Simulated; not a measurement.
The coordinates of a crystal:

Space group R-3m:H (No. 166). a = 3.919 Å, b = 3.919 Å, c = 9.314 Å, α = 90.00°, β = 90.00°, γ = 120.00°
| atom | site | symmetry | x | y | z |
| --- | --- | --- | --- | --- | --- |
| Y | 3b | -3m | 0.3333 | 0.6667 | 0.1667 |
| S | 3a | -3m | 0.0000 | 0.0000 | 0.0000 |

**Before looking at a picture, describe the arrangement of atoms.**

The stoichiometry is YS. The symmetry is that of R-3m (No. 166), on a rhombohedral (trigonal R) lattice. In the cell are 3 Y, 3 S, which makes 3 formula units. About every Y there are six S in an octahedral arrangement at 2.74 Å. S sits among six Y in an octahedral arrangement at 2.74 Å. The bonds build a three-dimensional framework.

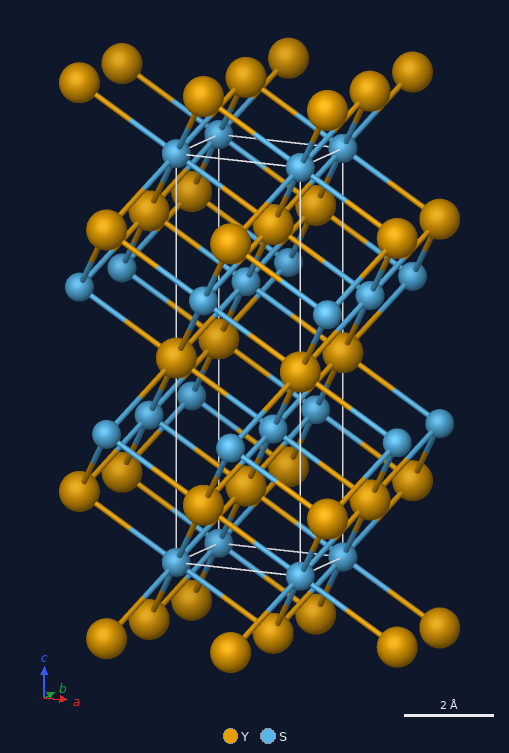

Shown here is a ball-and-stick view of the crystal, taken slightly off an axis. Lines trace the edges of the conventional unit cell. Every bond is drawn to its end, so some atoms lie outside the box.

Its origin is a structure as deposited in the Crystallography Open Database. The cell was then strained or its atoms displaced on purpose. It went into a calculation with the program.

The run behind this (2 atoms in its input) took 17 s of wall time on one thread of Intel Xeon Platinum 8488C (Sapphire Rapids), with a peak memory of 0.41 GiB. The command was `dft run input.yaml --threads 1 --pin off --max-ram 3072MiB --backend cpu --events-out ev --progress --plain --runs-dir out`. The host was shared, so the time is rough. The program was a development build.
